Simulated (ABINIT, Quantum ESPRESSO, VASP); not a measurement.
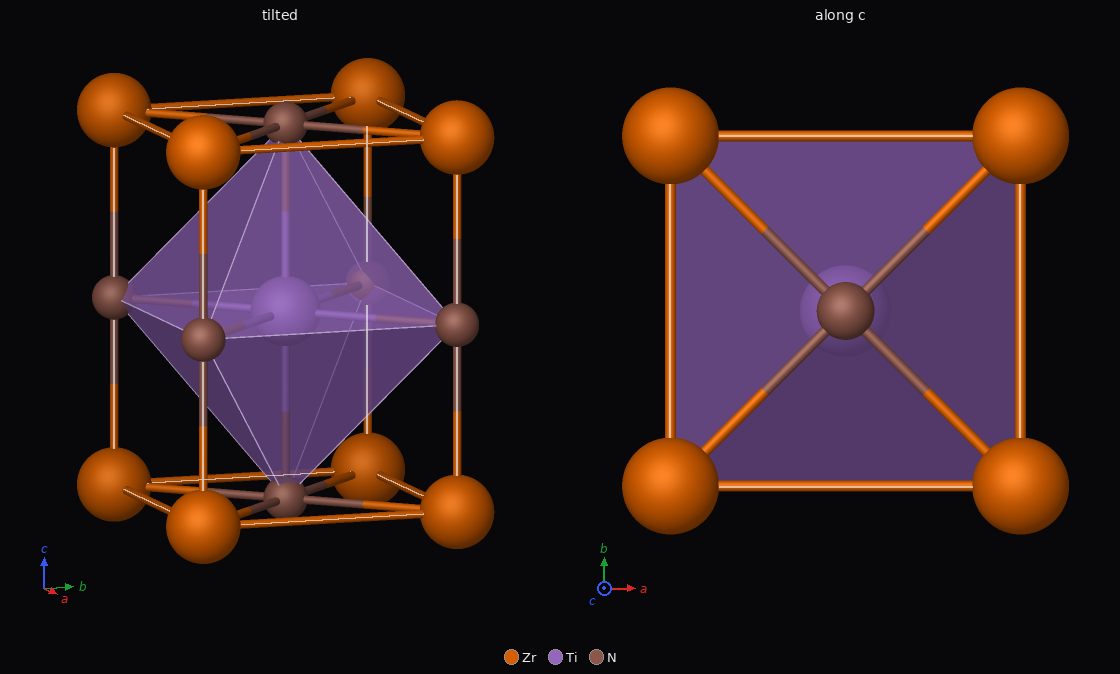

ZrTiN2, space group P4/mmm (No. 123), a = 3.159 Å, b = 3.159 Å, c = 4.460 Å, α = 90.00°, β = 90.00°, γ = 90.00° (11.12 Å³/atom). The figure gives a polyhedral picture of the atoms, viewed slightly off an axis and along the c axis. The edges of the conventional unit cell are marked. The cell is a structure listed in the Materials Project. It needn't be the stable form of this composition.

The cell was scaled uniformly, at fixed shape and fractional positions, in three programs or potential sets. Alike in all runs: functional PBE; k mesh 8 × 8 × 6 on the run's cell of 4 atoms; occupations fermi-dirac, width 0.05 eV; no spin polarisation; no spin-orbit coupling.

Energies from ABINIT (JTH PAW PBE v2.0):

```tsv
volume (Å³/atom)	E − E(lowest point) (meV/atom)
10.457	23.62
10.679	7.61
10.902	0.03
11.124	0.00
11.347	6.75
11.569	19.59
11.792	37.90
```

Fit a third-order Birch-Murnaghan equation of state to these points.

Answer. V0 = 11.01 Å³/atom, B0 = 255 GPa and B0′ = 4.3. V0 lies 1.0 % below the volume of the cell as given.

The same fit in all programs:

| program | V0 (Å³/atom) | B0 (GPa) | B0′ |
| --- | --- | --- | --- |
| ABINIT (JTH PAW PBE v2.0) | 11.01 | 255 | 4.3 |
| Quantum ESPRESSO (SSSP 1.3 efficiency) | 11.00 | 255 | 4.3 |
| VASP (PBE potentials, release 64 Zr_sv, Ti_sv, N) | ? | ? | ? |

Estimate the row of VASP (PBE potentials, release 64 Zr_sv, Ti_sv, N).

Answer. V0 = 11.03 Å³/atom, B0 = 254 GPa and B0′ = 4.3. The other rows span 11.00 to 11.01 Å³/atom and 255 to 255 GPa.

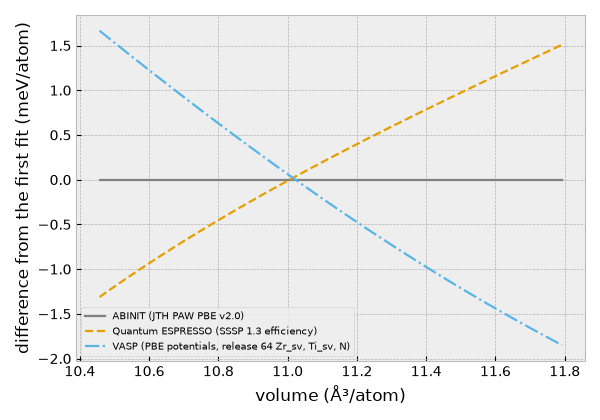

Each fitted curve, counted from its own minimum, less that of ABINIT (JTH PAW PBE v2.0). With one functional throughout, the spread comes from potentials, basis sets and numerical settings; B0′ is uncertain by a few tenths over so narrow a range.

Caveat: the cell was scaled at fixed shape and fractional positions, which overstates the stiffness of a crystal with free parameters, most of all of layers and chains.

Wall times with 4 atoms in the input: PBE equation of state in Quantum ESPRESSO, 7 min on one thread of Arm Neoverse V2. The hosts were shared, so the times are rough. Quantum ESPRESSO was version 7.5.
